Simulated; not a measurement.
# Run report: Si, geometry relaxation (part 2 of 2)

Continued. System: Si (P1, 12 atoms in the cell). Method: DFT LDA, scalar-relativistic, plane waves, PAW, no spin polarisation; cutoff 420 eV, 8×8×2 k-mesh, Gaussian smearing of 0.03 eV. The structure derives from a Materials Project entry. It belongs to a series of runs on one base structure; here: all atoms moved at random, sigma 0.1 A a component, cell strained at random, sigma 0.01; relaxed back.

Geometry of the input (Å; fractional positions):
```
1.8279  -5.3467  -0.0383
1.9057  5.3745  0.0081
-0.1001  0.0548  12.5547
Si 0.7422  0.2345  0.9411
Si 0.2401  0.7878  0.0584
Si 0.7613  0.2253  0.5605
Si 0.2357  0.7736  0.4505
Si 0.4045  0.5417  0.1373
Si 0.5699  0.3992  0.8459
Si 0.4397  0.5799  0.3471
Si 0.6079  0.4646  0.6655
Si 0.9564  -0.0009  0.9129
Si 0.1044  1.0214  0.0857
Si 0.9285  -0.0071  0.5829
Si 0.0094  0.9800  0.4123
```

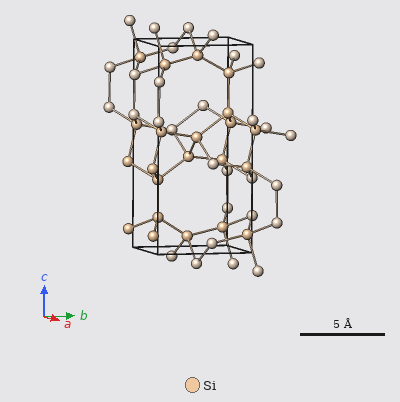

The geometry at step 2 of the log (ball-and-stick view of the reduced cell, seen slightly off an axis; neighbours outside the cell are drawn fainter).

### Output, continued
```
SCF iter   1: F=—  HF=-7302.594543 eV  |F-HF|=—  |Δ(HF+E_count)|=         —  Δρ=2.99e-3  dr2=1.89e-2  ethr=3.81e-5  ⟨swp⟩=3.4  Hψ=14846  notcnv=0  defer=2
preconditioner: auto → Resta (q_TF=auto, 2.067 Å⁻¹)  ε∞=5.3  [insulator: Δε(μ)=0.388 eV  Ē_g=7.773 eV  σ=0.030 eV  W_gap=1.00  n_scr=42 (ndim 8)  ℏωp=16.1 eV  f_vac=0.022  D(μ)=0.00/eV (n_scr^D=0)  ε∞_Penn≈5.3]
SCF iter   2: F=—  HF=-7302.591125 eV  |F-HF|=—  |Δ(HF+E_count)|=   3.42e-3  Δρ=1.64e-3  dr2=5.36e-3  ethr=3.81e-5  ⟨swp⟩=1.0  Hψ=2452  notcnv=0  defer=1
SCF iter   3: F=—  HF=-7302.589983 eV  |F-HF|=—  |Δ(HF+E_count)|=   1.14e-3  Δρ=1.82e-4  dr2=4.44e-4  ethr=1.12e-5  ⟨swp⟩=2.2  Hψ=4057  notcnv=0  defer=1
SCF iter   4: F=—  HF=-7302.589963 eV  |F-HF|=—  |Δ(HF+E_count)|=   1.92e-5  Δρ=6.48e-5  dr2=1.59e-5  ethr=9.26e-7  ⟨swp⟩=2.0  Hψ=2730  notcnv=0  defer=1
SCF iter   5: F=—  HF=-7302.589963 eV  |F-HF|=—  |Δ(HF+E_count)|=   7.95e-8  Δρ=1.52e-5  dr2=1.39e-6  ethr=3.32e-8  ⟨swp⟩=2.6  Hψ=3896  notcnv=0  defer=1
SCF iter   6: F=-7302.589964 eV  HF=-7302.589963 eV  |F-HF|=2.68e-8  |Δ(HF+E_count)|=   1.61e-7  Δρ=4.45e-6  dr2=1.55e-7  ethr=2.50e-9  ⟨swp⟩=13.0  Hψ=20154  notcnv=0
SCF 4 converged in 6 iterations: F = -7302.589964 eV  dr2 = 1.55e-7
  greatest PAW one-centre occupation: 0.645 electrons in one spin orbital (limit 2), on the Si atom at site 10 (counted from 0), in its partial waves of l = 0
relax step   4: F+E_penalty+E_count = -7302.58996350 eV  Δ(F+E_penalty+E_count) = -4.596e-2 eV  max|allowed force component| = 3.682e-2 eV/Å  Δτ_max = 0.0654 Å  P = +0.034 GPa  Ω = 254.033 Å³  energy of the carried Pulay correction = -7.003e-4 eV  (6 SCF iters, dr2 threshold 1.20e-6 eV, accepted)
Crystal: 12 atoms, lattice volume = 254.113 Å³
Basis set: ecut = 420 eV, 4975 PW (Γ)
iter 1 solved again at ethr=8.30e-7 eV; its pass at ethr=3.10e-3 eV (dr2=3.98e-4 eV) is discarded
SCF iter   1: F=—  HF=-7302.590824 eV  |F-HF|=—  |Δ(HF+E_count)|=         —  Δρ=4.58e-4  dr2=4.71e-4  ethr=8.30e-7  ⟨swp⟩=3.2  Hψ=12935  notcnv=0
preconditioner: auto → Resta (q_TF=auto, 2.067 Å⁻¹)  ε∞=5.3  [insulator: Δε(μ)=0.375 eV  Ē_g=7.770 eV  σ=0.030 eV  W_gap=1.00  n_scr=42 (ndim 8)  ℏωp=16.1 eV  f_vac=0.022  D(μ)=0.00/eV (n_scr^D=0)  ε∞_Penn≈5.3]
SCF iter   2: F=—  HF=-7302.590735 eV  |F-HF|=—  |Δ(HF+E_count)|=   8.91e-5  Δρ=2.49e-4  dr2=1.24e-4  ethr=8.30e-7  ⟨swp⟩=1.0  Hψ=2463  notcnv=0
SCF iter   3: F=—  HF=-7302.590709 eV  |F-HF|=—  |Δ(HF+E_count)|=   2.64e-5  Δρ=2.05e-5  dr2=1.16e-6  ethr=2.59e-7  ⟨swp⟩=2.1  Hψ=4042  notcnv=0
SCF iter   4: F=—  HF=-7302.590728 eV  |F-HF|=—  |Δ(HF+E_count)|=   1.93e-5  Δρ=5.31e-6  dr2=2.13e-7  ethr=1.76e-10  ⟨swp⟩=13.9  Hψ=20687  notcnv=0
SCF iter   5: F=-7302.590728 eV  HF=-7302.590728 eV  |F-HF|=5.28e-8  |Δ(HF+E_count)|=   4.45e-9  Δρ=1.93e-6  dr2=6.67e-8  ethr=1.76e-10  ⟨swp⟩=9.0  Hψ=13782  notcnv=0
SCF 5 converged in 5 iterations: F = -7302.590728 eV  dr2 = 6.67e-8
relax step   5: F+E_penalty+E_count = -7302.59072813 eV  Δ(F+E_penalty+E_count) = -7.646e-4 eV  max|allowed force component| = 5.980e-3 eV/Å  Δτ_max = 0.0084 Å  P = +0.012 GPa  Ω = 254.113 Å³  energy of the carried Pulay correction = -7.201e-4 eV  (5 SCF iters, dr2 threshold 8.47e-8 eV, accepted)
Initial wavefunctions: pseudopotential atomic-orbital guess (no wavefunctions were taken with the density)
iter 1 solved again at ethr=2.19e-7 eV; its pass at ethr=3.10e-3 eV (dr2=1.05e-4 eV) is discarded
SCF iter   1: F=—  HF=-7302.591879 eV  |F-HF|=—  |Δ(HF+E_count)|=         —  Δρ=2.83e-5  dr2=2.32e-7  ethr=2.19e-7  ⟨swp⟩=3.5  Hψ=20690  notcnv=0
preconditioner: auto → Resta (q_TF=auto, 2.067 Å⁻¹)  ε∞=5.3  [insulator: Δε(μ)=0.376 eV  Ē_g=7.770 eV  σ=0.030 eV  W_gap=1.00  n_scr=42 (ndim 8)  ℏωp=16.1 eV  f_vac=0.022  D(μ)=0.00/eV (n_scr^D=0)  ε∞_Penn≈5.3]
SCF iter   2: F=—  HF=-7302.591905 eV  |F-HF|=—  |Δ(HF+E_count)|=   2.65e-5  Δρ=1.47e-5  dr2=4.95e-8  ethr=4.83e-10  ⟨swp⟩=2.1  Hψ=4065  notcnv=0
SCF iter   3: F=—  HF=-7302.591905 eV  |F-HF|=—  |Δ(HF+E_count)|=   2.22e-7  Δρ=1.81e-6  dr2=1.11e-8  ethr=1.03e-10  ⟨swp⟩=2.1  Hψ=3513  notcnv=0
SCF iter   4: F=-7302.591905 eV  HF=-7302.591905 eV  |F-HF|=6.00e-11  |Δ(HF+E_count)|=   2.07e-9  Δρ=2.56e-7  dr2=2.96e-10  ethr=1.00e-12  ⟨swp⟩=7.6  Hψ=14577  notcnv=0
SCF 6 converged in 4 iterations: F = -7302.591905 eV  dr2 = 2.96e-10
relax step   6: F+E_penalty+E_count = -7302.59190541 eV  Δ(F+E_penalty+E_count) = -1.177e-3 eV  max|allowed force component| = 6.109e-3 eV/Å  Δτ_max = 0.0000 Å  P = +0.019 GPa  Ω = 254.113 Å³  stress off target by 3.54e-2 GPa  SCF on the basis re-selected at this cell (its energy is not comparable with the rows above)  (4 SCF iters)
basis re-selected at this cell: Δ(F+E_penalty+E_count) = -1.177e-3 eV, ΔP = +0.008 GPa vs the last step (what re-selecting the basis moved, of the pressure what is left beyond the Pulay correction that the steps carried, after the strain that the cell walked since its last selection, with what the two solves' SCF thresholds leave and, on support functions, any second-order correction that the steps lacked; it is no measure of the basis error at this ecutwfc). This SCF's stress stands 3.54e-2 GPa from its target on what of the cell is left free (relax.cell.stress_tol is 1.00e-1 GPa) and its largest allowed force component is 6.11e-3 eV/Å (relax.f_tol is 1.00e-2 eV/Å): within both
SCF converged after 4 iterations
Free energy (F): -7302.591905 eV
Harris-Foulkes:  -7302.591905 eV  (|F-HF|=6.00e-11)
Internal energy: -7302.591905 eV  (E = F + TS)
E sigma→0 (E₀):  -7302.591905 eV
Fermi energy:    5.741560 eV
--- Per-component energies (eV) ---
  E_band       = 17.620812
  E_kinetic    = 488.420716
  E_local      = -547.714238  (includes V_loc(G=0)·N_el)
  E_nonlocal   = 325.371286
  E_hartree    = 176.525880
  E_xc         = -658.745922
  E_vxc        = -566.880046  (∫ρ·V_xc dr)
  E_paw        = -5833.838934  (= ΣΔE_a)
  E_vpaw       = -34.628857  (= ΣTr[D̂ρ^β])
  E_aug_tail   = 0.000067  (compensation charges beyond the density's cutoff)
  E_ewald      = -1253.622729
  E_core_change = 1.011969  (= ΣΔE_core)
  E_smearing   = -0.000000  (= −TS)
  E_closure    = 0.000000  (closes the sum)
  Σ components = -7302.591905   (vs F -7302.591905, Δ=0.00e0)
--- Forces (eV/Å), atoms counted from 1 ---
  atom   1  Si    -0.00019055    -0.00382215     0.00112677
  atom   2  Si    -0.00127445     0.00351757    -0.00181550
  atom   3  Si     0.00014434    -0.00480873    -0.00291412
  atom   4  Si     0.00025446     0.00499455     0.00201349
  atom   5  Si     0.00055198    -0.00610910    -0.00196211
  atom   6  Si     0.00115902     0.00308219     0.00249811
  atom   7  Si     0.00030077    -0.00231106     0.00161224
  atom   8  Si    -0.00180758     0.00512645    -0.00069033
  atom   9  Si     0.00315599     0.00006808     0.00218725
  atom  10  Si    -0.00144930     0.00098018    -0.00147792
  atom  11  Si    -0.00154241     0.00098915    -0.00043441
  atom  12  Si     0.00069779    -0.00170741    -0.00014202
  max |Σ_I F_I| component: 1.45e-6 eV/Å
--- Stress (GPa, compression-positive) ---
        0.009054      -0.006134       0.005067
       -0.006134       0.033429      -0.002131
        0.005067      -0.002131       0.015880
  P = ⅓ Tr σ = 0.0195 GPa (0.195 kbar)
--- Band table (eV; the first three rows and the last of 68) ---
  k-point 0: bands = ["-6.7001", "-6.3595", "-5.1127", "-3.7585", "-3.2294", "-2.4213", "-1.4374", "-0.9788", "-0.6665", "0.4032", "0.5258", "1.1561", "1.6696", "1.8231", "2.9723", "3.2109", "3.6753", "3.7574", "3.8797", "3.9256", "4.2416", "4.5509", "5.0096", "5.0817", "6.0842", "6.7138", "6.7782", "6.8613", "7.2780", "7.5775", "7.8349", "7.8777", "8.7745", "8.9577", "9.1684", "9.7462"]
  k-point 1: bands = ["-6.5606", "-6.5602", "-4.5812", "-4.5810", "-2.6375", "-2.6373", "-1.0770", "-1.0767", "-0.4834", "-0.4832", "0.7856", "0.7857", "2.1277", "2.1281", "3.3620", "3.3627", "3.4681", "3.4682", "3.8560", "3.8563", "4.4417", "4.4421", "4.6481", "4.6484", "6.5202", "6.5203", "6.9238", "6.9243", "7.5875", "7.5878", "8.2965", "8.2967", "8.3890", "8.3892", "9.0431", "9.0435"]
  k-point 2: bands = ["-6.5420", "-6.2006", "-4.9770", "-3.6220", "-3.1588", "-2.4331", "-1.6391", "-0.7003", "-0.4312", "0.1837", "0.2851", "1.1279", "1.5468", "1.8756", "2.4408", "2.9564", "3.0752", "3.0865", "3.5452", "3.5465", "3.8621", "4.0532", "4.3621", "4.8784", "6.4428", "7.3473", "7.7186", "7.7579", "7.9314", "8.0010", "8.3133", "8.6585", "8.8441", "9.1435", "9.3607", "9.3938"]
  k-point 67: bands = ["-5.6804", "-5.6797", "-5.1607", "-5.1605", "-3.9443", "-3.9441", "-1.9770", "-1.9768", "0.3287", "0.3294", "1.9695", "1.9697", "2.6671", "2.6675", "3.7172", "3.7174", "4.1405", "4.1406", "4.2488", "4.2493", "4.4120", "4.4124", "5.4303", "5.4304", "5.9618", "5.9623", "7.2146", "7.2148", "7.4487", "7.4492", "7.9288", "7.9294", "8.7370", "8.7372", "9.2058", "9.2070"]
--- Relaxed structure (5 steps of the walk, 5 accepted, 1 SCFs on fresh bases) ---
  F+E_penalty+E_count = -7302.59190541 eV   max|allowed force component| = 6.109e-3 eV/Å   (the final SCF, on the basis selected at the relaxed cell)
  cell:  # Å, volume = 254.1128 Å³
    - [1.8995988131709818, -5.318781262338493, -0.0005026584080901481]
    - [1.9003739989662718, 5.319039110815273, -5.112295593635505e-5]
    - [-0.0018629096871518314, 0.000509331054364362, 12.57254942496593]
  atoms:
    - { symbol: Si, position: [0.7571457354785462, 0.24324948861118273, 0.9450136876654606] }
    - { symbol: Si, position: [0.2431804798919666, 0.7574707622660514, 0.05501991211281367] }
    - { symbol: Si, position: [0.7571392786073615, 0.2428547563891676, 0.5550294931764364] }
    - { symbol: Si, position: [0.24292595325416153, 0.7568132169443648, 0.44501206067293275] }
    - { symbol: Si, position: [0.4285824016678968, 0.5713708772643029, 0.15723147202320056] }
    - { symbol: Si, position: [0.5705434934943235, 0.42810835655876167, 0.8427616507487803] }
    - { symbol: Si, position: [0.42866626990479195, 0.5711054532997764, 0.34277504462642916] }
    - { symbol: Si, position: [0.5720225286146495, 0.4292203308153188, 0.6572218601378054] }
    - { symbol: Si, position: [0.9703546646526732, 0.028279472426391714, 0.9092466097606386] }
    - { symbol: Si, position: [0.02872305975760613, 0.9712054224335859, 0.09070505460732278] }
    - { symbol: Si, position: [0.9718014422606849, 0.029298585766991254, 0.590706352361555] }
    - { symbol: Si, position: [0.028914692415336236, 0.9710232772241064, 0.4092768022066245] }
```

### Trajectory as extended XYZ (Å, eV, eV/Å), 6 frames, from step=1 to step=6
```
12
Lattice="1.8279 -5.3467 -0.0383 1.9057 5.3745 0.0081 -0.1001 0.0548 12.5547" Properties=species:S:1:pos:R:3:forces:R:3 step=1 energy=-7299.35985 pressure_GPa=4.93
Si    1.7093   -2.6566   11.7887    0.6226  -2.2515   1.4736
Si    1.9344    2.9537    0.7297   -1.0206  -5.6321  -1.3946
Si    1.7648   -2.8292    7.0098    0.8147   3.0595   0.1240
Si    1.8601    2.9221    5.6527   -0.6692  -0.7811  -0.5279
Si    1.7580    0.7565    1.7129    4.5242   2.2107   2.9013
Si    1.7179   -0.8550   10.6009   -0.1947   2.3437  -0.9631
Si    1.8741    0.7845    4.3454   -1.5646   1.7896  -2.0232
Si    1.9299   -0.7165    8.3356   -2.1951  -0.8626  -1.0419
Si    1.6551   -5.0686   11.4242    0.3362   0.5824  -0.6952
Si    2.1287    4.9359    1.0806   -4.0967   2.9864   0.5391
Si    1.6254   -4.9711    7.2828    2.0548  -1.4703   2.0980
Si    1.8434    5.2395    5.1835    1.3883  -1.9746  -0.4902
12
Lattice="1.8393 -5.3363 -0.0368 1.9131 5.3625 0.0088 -0.0927 0.0537 12.5656" Properties=species:S:1:pos:R:3:forces:R:3 step=2 energy=-7302.09321 pressure_GPa=1.20
Si    1.7463   -2.6939   11.8118    0.2877  -0.9859   0.5627
Si    1.9163    2.8221    0.6883   -0.2979  -1.2718  -0.4118
Si    1.7997   -2.7558    7.0127    0.3183   1.1152  -0.1780
Si    1.8581    2.8702    5.6327   -0.3066  -0.4446  -0.3163
Si    1.8875    0.7790    1.8675    1.2317   0.2074   1.0130
Si    1.7277   -0.7975   10.5838   -0.0751   1.0387  -0.2587
Si    1.8598    0.8257    4.2839   -0.5044   0.7714  -0.4742
Si    1.8675   -0.7273    8.2905   -1.1112  -0.1742  -0.6459
Si    1.6804   -5.0362   11.4109    0.2506   0.3234  -0.3513
Si    2.0270    5.0035    1.1218   -1.3546   0.8289   0.3696
Si    1.7199   -4.9878    7.3499    1.1606  -0.5528   0.9868
Si    1.8681    5.1773    5.1721    0.4008  -0.8556  -0.2959
12
Lattice="1.9503 -5.3012 0.0296 1.8865 5.2787 -0.0228 0.0219 -0.0611 12.5515" Properties=species:S:1:pos:R:3:forces:R:3 step=3 energy=-7302.54401 pressure_GPa=-0.12
Si    1.9513   -2.7688   11.8996    0.0186  -0.0257  -0.0816
Si    1.8998    2.7278    0.6889   -0.0196  -0.0406   0.0466
Si    1.9492   -2.7776    6.9203    0.0233   0.0303   0.2353
Si    1.9220    2.6653    5.5340   -0.0290  -0.0580   0.0866
Si    1.9229    0.7469    1.9759    0.0140   0.0177  -0.0009
Si    1.9182   -0.8056   10.5854    0.0268  -0.0874  -0.0134
Si    1.9304    0.6570    4.3058   -0.0215   0.2312  -0.0683
Si    1.9430   -0.8272    8.2445   -0.0164   0.0689   0.0550
Si    1.9533   -5.0435   11.4345    0.0040   0.0571   0.0267
Si    1.8896    5.0013    1.1171   -0.0229  -0.0555  -0.0551
Si    1.9783   -5.0273    7.4923   -0.0307   0.0111  -0.1620
Si    1.8936    4.9497    5.1516    0.0534  -0.1491  -0.0689
12
Lattice="1.8941 -5.3231 -0.0058 1.9000 5.3252 0.0045 -0.0042 0.0120 12.5757" Properties=species:S:1:pos:R:3:forces:R:3 step=4 energy=-7302.58996 pressure_GPa=0.03
Si    1.8911   -2.7196   11.8808   -0.0036   0.0099   0.0047
Si    1.8986    2.7418    0.6961    0.0024  -0.0083  -0.0127
Si    1.8951   -2.7332    6.9781   -0.0005   0.0061  -0.0070
Si    1.8973    2.7387    5.5970    0.0000  -0.0020   0.0113
Si    1.8966    0.7628    1.9767   -0.0015  -0.0089   0.0113
Si    1.8859   -0.7409   10.5974    0.0095  -0.0148  -0.0110
Si    1.8957    0.7616    4.3114    0.0055  -0.0088  -0.0107
Si    1.9001   -0.7553    8.2630   -0.0077   0.0121   0.0123
Si    1.8830   -4.9970   11.4296    0.0043  -0.0068  -0.0256
Si    1.8995    5.0197    1.1410   -0.0036   0.0191   0.0368
Si    1.8966   -5.0108    7.4205    0.0020  -0.0295   0.0247
Si    1.8997    5.0166    5.1545   -0.0068   0.0318  -0.0341
12
Lattice="1.8996 -5.3188 -0.0005 1.9004 5.3190 -0.0001 -0.0019 0.0005 12.5725" Properties=species:S:1:pos:R:3:forces:R:3 step=5 energy=-7302.59073 pressure_GPa=0.01
Si    1.8988   -2.7328   11.8808   -0.0004  -0.0039   0.0009
Si    1.9013    2.7356    0.6916   -0.0011   0.0036  -0.0016
Si    1.8987   -2.7350    6.9777    0.0003  -0.0048  -0.0027
Si    1.8989    2.7337    5.5948    0.0000   0.0050   0.0017
Si    1.8997    0.7597    1.9766    0.0005  -0.0060  -0.0019
Si    1.8958   -0.7570   10.5954    0.0012   0.0030   0.0025
Si    1.8990    0.7579    4.3093    0.0001  -0.0021   0.0015
Si    1.9011   -0.7591    8.2626   -0.0016   0.0049  -0.0007
Si    1.8953   -5.0102   11.4311    0.0032   0.0003   0.0023
Si    1.9000    5.0132    1.1403   -0.0015   0.0008  -0.0016
Si    1.9006   -5.0127    7.4262   -0.0018   0.0012  -0.0006
Si    1.8995    5.0113    5.1456    0.0010  -0.0019   0.0000
12
Lattice="1.8996 -5.3188 -0.0005 1.9004 5.3190 -0.0001 -0.0019 0.0005 12.5725" Properties=species:S:1:pos:R:3:forces:R:3 step=6 energy=-7302.59191 pressure_GPa=0.02
Si    1.8988   -2.7328   11.8808   -0.0002  -0.0038   0.0011
Si    1.9013    2.7356    0.6916   -0.0013   0.0035  -0.0018
Si    1.8987   -2.7350    6.9777    0.0001  -0.0048  -0.0029
Si    1.8989    2.7337    5.5948    0.0003   0.0050   0.0020
Si    1.8997    0.7597    1.9766    0.0006  -0.0061  -0.0020
Si    1.8958   -0.7570   10.5954    0.0012   0.0031   0.0025
Si    1.8990    0.7579    4.3093    0.0003  -0.0023   0.0016
Si    1.9011   -0.7591    8.2626   -0.0018   0.0051  -0.0007
Si    1.8953   -5.0102   11.4311    0.0032   0.0001   0.0022
Si    1.9000    5.0132    1.1403   -0.0014   0.0010  -0.0015
Si    1.9006   -5.0127    7.4262   -0.0015   0.0010  -0.0004
Si    1.8995    5.0113    5.1456    0.0007  -0.0017  -0.0001
```

### Key numbers

```json
{"quantity": "outcome", "value": "converged"}
{"quantity": "space group (tolerance 0.01 Å)", "value": "P1 (1) → Cmcm (63)"}
{"quantity": "electrons treated", "value": "48"}
{"quantity": "free energy", "value": "−7302.5919 eV"}
{"quantity": "Fermi energy", "value": "5.742 eV"}
{"quantity": "gap on the k-point mesh", "value": "0.38 eV"}
{"quantity": "pressure", "value": "0.02 GPa"}
{"quantity": "final volume", "value": "254.11 Å³"}
{"quantity": "largest force (length of the vector) at the end", "value": "0.006 eV/Å"}
{"quantity": "final cell", "value": "a = 5.648 Å, b = 5.648 Å, c = 12.573 Å, α = 90.00°, β = 90.01°, γ = 140.69°"}
{"quantity": "hardware", "value": "2 threads of Intel Xeon @ 2.50GHz (Skylake/Cascade Lake), 189 GiB of memory available, shared host"}
{"quantity": "wall time", "value": "5.6 min (CPU time 11 min)"}
{"quantity": "peak memory", "value": "0.8 GiB"}
```
